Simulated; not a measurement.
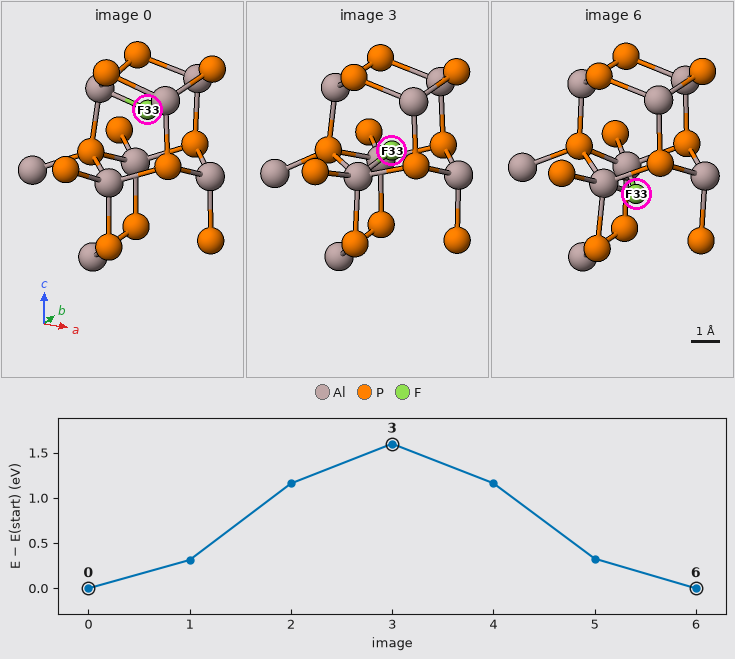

A search for the minimum-energy path of a defect cell of composition Al16P16F (cell charge −1) (33 atoms in the cell) by the nudged elastic band. Images are numbered from 0 (start) to 6 (end). A ball-and-stick model of the atoms within 4.6 Å of the middle of the path, seen slightly off an axis. The moving atom is ringed, with any periodic copies. Bonds to atoms that aren't drawn are left out.

Theory: DFT PBEsol, scalar-relativistic, plane waves, PAW. Run with plane-wave cutoff 420 eV; k-point mesh 2 × 2 × 2; Gaussian smearing 0.02 eV; 5 movable images; climbing image.

Question: Describe the mechanism and the energy profile.

Answer: The barrier is about 1.60 eV in both directions, with image 3 at the top; the ends have the same energy. The F atom travels furthest, 3.18 Å from end to end, along −c, on a path that bends up to 0.15 Å away from the straight line. At the highest image its nearest neighbour (Al) is 1.98 Å away, against 1.97 Å at the start, and the surrounding atoms stand up to 0.27 Å off the mean of their end positions. The band converged in 9 iterations. The largest component of the band force went from 2.1 to 0.034 eV/Å. The climbing image converged on the top of the path. Its curvatures weren't checked.

Limits of the set-up: the periodic images lie only 7.7 Å apart, so the values are limited by the cell's size; the cell is charged, on a uniform background, and energies carry no finite-size correction.

The run took 4.7 min on 4 threads of Intel(R) Xeon(R) Platinum 8488C (Sapphire Rapids), on a shared host, peak memory 3.1 GiB.
